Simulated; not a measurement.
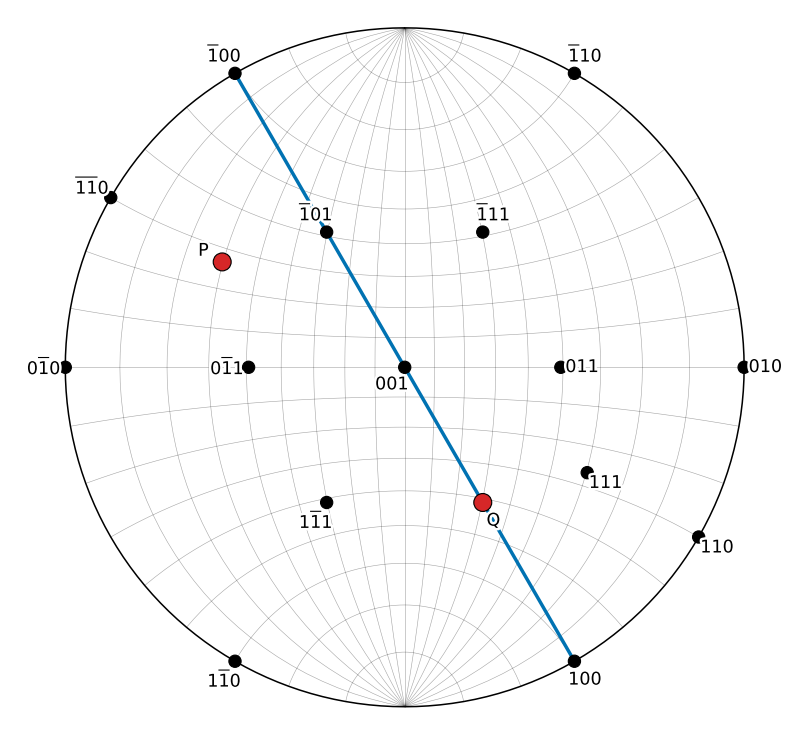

For WN, the end point of a relaxation with the program, DFT PBEsol, scalar-relativistic, plane waves, PAW: stereographic projection of plane normals (upper hemisphere) centred on (0 0 1). The drawing is computed from the coordinates (standard cell, symmetry found to 0.002 Å).

a = 2.844 Å, b = 2.844 Å, c = 2.873 Å, α = 90.00°, β = 90.00°, γ = 120.00°.

Question: Index the poles marked P, Q.

Answer: P is (−1 −1 1), in four indices (−1 −1 2 1), 63.7° from the centre; Q is (1 0 1), in four indices (1 0 −1 1), 49.4° from the centre.

Question: Which zone does the coloured great circle trace?

Answer: The zone [0 1 0]: its poles satisfy k = 0.

Question: What is the angle between the normals of (0 −1 1) and (1 −1 0), and what are their d_hkl = 1/|g|?

Answer: 67.7°; d = 1.870 Å and 2.463 Å.

Run time: the PBEsol cell relaxation behind this (2 atoms in its input) took 77 s of wall time on one thread (processor not recorded). The program was a development build.
